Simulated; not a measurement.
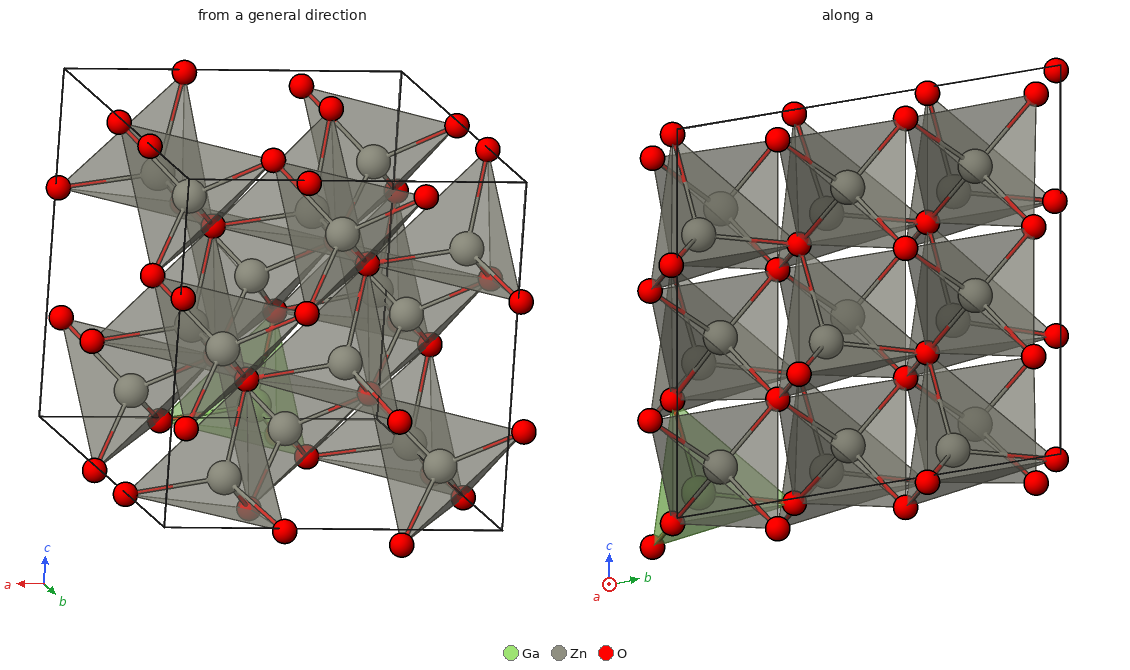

The structure above is drawn in polyhedral style and viewed from a general direction and along the a axis. The simulation cell is drawn as a box. Some atoms of the next cells are drawn as well.

Cell constants: a = 7.764 Å, b = 7.764 Å, c = 7.764 Å, α = 78.63°, β = 78.63°, γ = 78.63°.

Counted as bonded: Ga–O up to 2.44 Å, O–Zn up to 2.44 Å (cut-off distances).

The composition is Zn17GaO18.

Question: Which of the Bravais lattices applies?

Answer: Rhombohedral (trigonal R) lattice; the crystal system is trigonal.

Question: What does the coordination shell of Ga look like?

Answer: Four O in a tetrahedral arrangement at about 1.9 Å.

Question: What is Zn bonded to?

Answer: Each Zn has four O in a tetrahedral arrangement at about 2.0 to 2.1 Å.

Question: In how many dimensions do the bonds extend?

Answer: The bonds build a three-dimensional framework.

Question: How do the coordination polyhedra connect to each other, and what are they?

Answer: The polyhedra are GaO4 tetrahedra and ZnO4 tetrahedra; they share corners.

The model was built from a structure listed in the Materials Project, repeated into a supercell with a point defect put in. The atoms were relaxed in a fixed cell with DFT PBE, scalar-relativistic, plane waves, PAW.

Timing: the PBE relaxation behind this (36 atoms in its input) took 63 s on 8 threads of Arm Neoverse V1, with a peak memory of 2 GiB. The command was `dft run input.yaml --threads 8 --pin off --max-ram 16384MiB --backend cpu --events-out ev --progress --plain --runs-dir out`. The host was shared with other jobs. The program was a development build.
